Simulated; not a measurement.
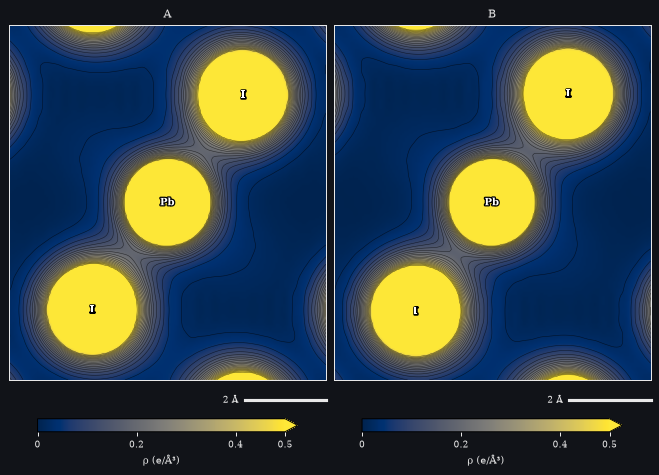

PbI2. The valence pseudo-density of two cells that differ in size, on the (110) plane of each (indices in the axes of the calculation cell), at one length scale and on one colour scale; one has 42.6 and the other 44.3 Å³ an atom.

Level of theory: Kohn-Sham DFT of a periodic cell, LDA, built-in PAW.

In a PAW calculation such maps are meaningful between the atoms, not at the nuclei.

The larger cell:

```xyz
3
Lattice="4.6443 0.0000 0.0000 -2.3222 4.0221 0.0000 0.0000 0.0000 7.1138" Properties=species:S:1:pos:R:3 pbc="T T T"
Pb    0.0000    0.0000    0.0000
I     2.3222    1.3407    5.2287
I     0.0000    2.6814    1.8852
```

The smaller cell: a = 4.585 Å, b = 4.585 Å, c = 7.023 Å, α = 90.00°, β = 90.00°, γ = 120.00°.

> Which is the denser cell? Describe the effect of the change.

Panel A is the smaller cell, by 4 % in volume. From the larger cell to the smaller, the shortest Pb–I contact goes from 3.28 to 3.24 Å, and the density at its midpoint from 0.18 to 0.2 e/Å³; the pressure goes from −2.4 to −1.5 GPa.

Timing: of two timed runs behind this (LDA single point; inputs of 3 atoms), the shorter took 14 s of wall time and the longer 17 s, on 2 threads of Intel Xeon at 2.5 GHz (Skylake/Cascade Lake). The hosts were shared, so the times are rough. The program was a development build.
